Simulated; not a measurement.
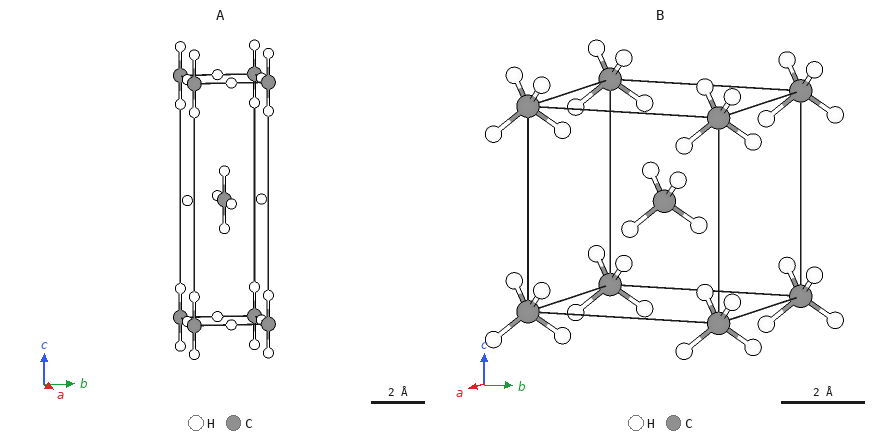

Two structures of H₄C, each relaxed to rest (conventional cells in solid outline, small ones repeated, not to one scale). Method: DFT PBE, scalar-relativistic, plane waves, PAW, without spin polarisation.

> Which structures are these?

A: 10 atoms a cell on a body-centred tetragonal lattice, I4/mmm. B: 10 atoms a cell on a body-centred cubic lattice, I-43m.

> Which has the lower energy, and by how much?

B is lower, by 811 meV/atom at this level of theory (energies at zero smearing). Volumes: A 7.5, B 12.5 Å³/atom.

One or both may be structure types tried for this composition rather than known phases.

Timing: of two timed runs behind this (PBE cell relaxation), the shorter needed 5.5 s of wall time and the longer 85 s, on one thread of Arm Neoverse V2. Shared hosts; development build.
